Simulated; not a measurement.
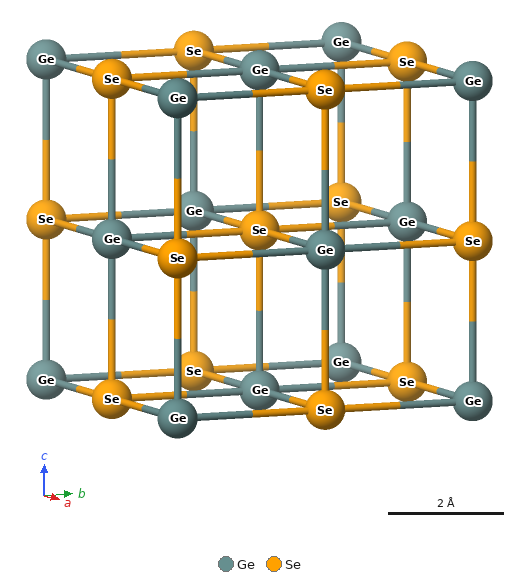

Phonons of solid GeSe, at the zone centre. A ball-and-stick model of the conventional cell (4 times the calculation's cell), seen slightly off an axis. Lengths and directions refer to the drawn axes.

The calculation used an electronic-structure code, DFT PBE, scalar-relativistic, plane waves, PAW. Set-up: plane-wave cutoff 420 eV; k-point mesh 12 × 12 × 12; occupations gaussian; smearing width 0.01 eV; no spin polarisation.

Frequencies are those without the non-analytic (LO–TO) term.

> List the optical modes.

The calculation's cell holds 2 atoms, so there are 3 optical modes, in 1 level. The optical modes span T₁u. One level is unstable (imaginary frequency).

```csv
level,symmetry,frequency (cm⁻¹),activity
1,T₁u,107i,infrared-active
```

The modes drawn as arrows (one member of each degenerate set):

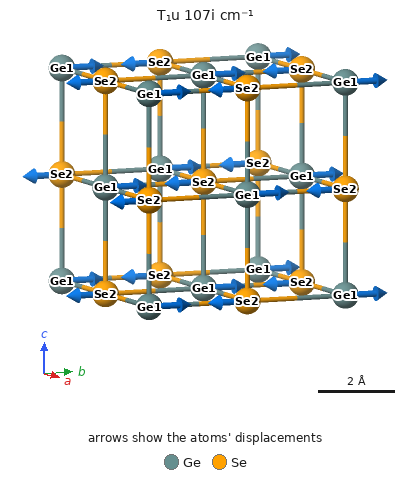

Timing: the PBE phonon run behind this took 34 s of wall time on one thread of Intel Xeon at 2.7 GHz, with a peak memory of 0.75 GiB. The host was shared, so the time is rough. The program was a development build.
